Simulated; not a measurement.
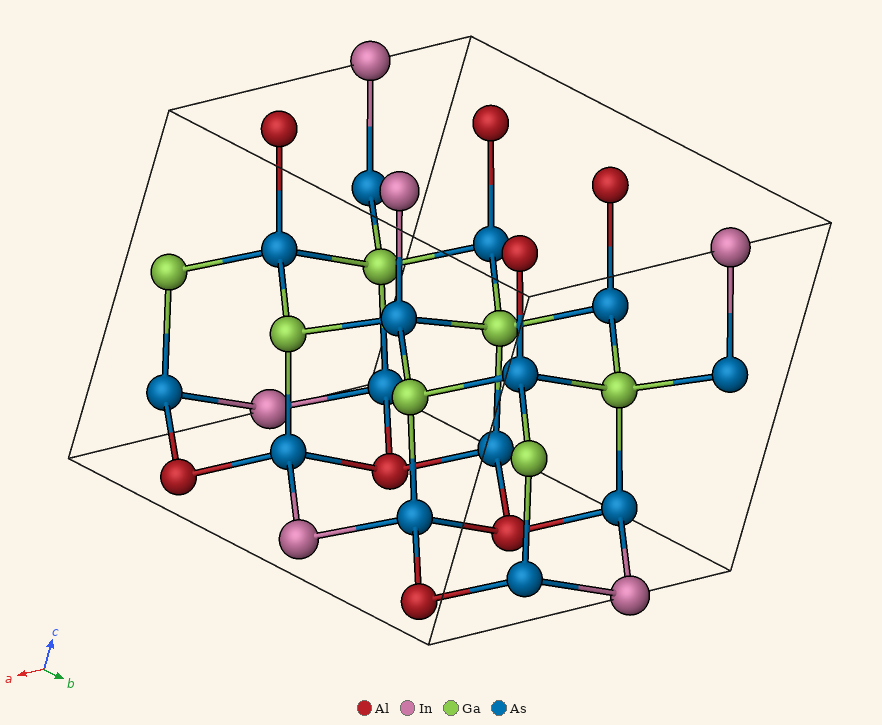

A ball-and-stick picture of a crystal structure, seen from a general direction. The box is the conventional unit cell; atoms on or close to its faces, edges and corners are drawn wherever they repeat.

Chemical formula Al2InGa3As6. Its lattice is base-centred monoclinic, its space group Cm (No. 8). Cell content 4 Al, 2 In, 6 Ga, 12 As; Z = 2. Al is linked to four As in a tetrahedral arrangement. Each In atom has four As in a tetrahedral arrangement around it. The neighbours of Ga are four As in a tetrahedral arrangement. Taking every contact within bonding distance, one finds As 4. The bonds build a three-dimensional framework.

Starting structure: a structure listed in the Materials Project, with elements exchanged, so it need not be a known form of the compound. A relaxation with DFT PBEsol, scalar-relativistic, plane waves, PAW gave the geometry drawn.

Time and hardware: the PBEsol cell relaxation behind this (12 atoms in its input) took 7.9 min on 2 threads of Arm Neoverse V2, with a peak memory of 1.4 GiB. The host was shared with other jobs. The program was a development build.
